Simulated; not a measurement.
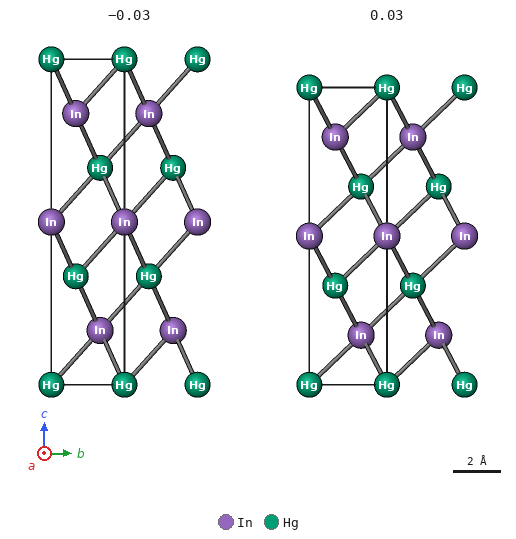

Solid InHg (set up in R-3m), under biaxial strain in the a–b plane (c relaxed, atoms fixed by symmetry), with energies (extrapolated to zero smearing) counted from the relaxed crystal, which is the row at zero. The picture shows the first and the last member. The picture is a ball-and-stick view of the cell of the calculation, repeated 1 × 2 × 1 with one cell outlined, seen along the a axis.

Computed with an electronic-structure code: DFT PBE, scalar-relativistic, plane waves, PAW. (plane-wave cutoff 420 eV; k-point mesh 12 × 12 × 4; occupations gaussian; smearing width 0.1 eV; no spin polarisation; force threshold 0.008 eV/Å)

```tsv
strain	energy (meV/atom)	a (Å)	c (Å)
−0.03	−1.22	3.658	14.102
−0.02	?	?	?
−0.01	0.40	3.733	13.439
0.0	0.00	3.771	13.319
0.01	0.21	3.808	13.144
0.02	0.93	3.846	13.010
0.03	2.20	3.884	12.881
```

**Fill in the missing row.**

A parabola through three neighbouring rows (−0.03, −0.01, 0.0) gives, with Lagrange weights, (0.3333)(−1.22) + (1.0000)(0.40) + (−0.3333)(0.00) = −0.01 meV/atom. The calculation gives −0.25 meV/atom (a = 3.695 Å, c = 13.960 Å). The estimate is 0.24 meV/atom too high. The miss is large: three rows don't fix the curve here, or the series isn't smooth. Some rows lie up to 1.22 meV/atom below the unstrained cell, which smearing and mesh noise or a second, shallow minimum can cause. From the first member to the last: Hg–In 3.160 → 3.104 Å.

The whole series:

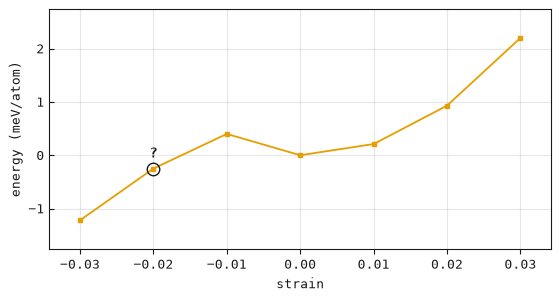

Wall times with 6 atoms in the input, where recorded: PBE single point, 24 s; PBE cell relaxation (6 runs), 34 to 57 s each. They ran on one thread (processor not recorded). The times give a sense of scale, and aren't a controlled comparison. The program was a development build.
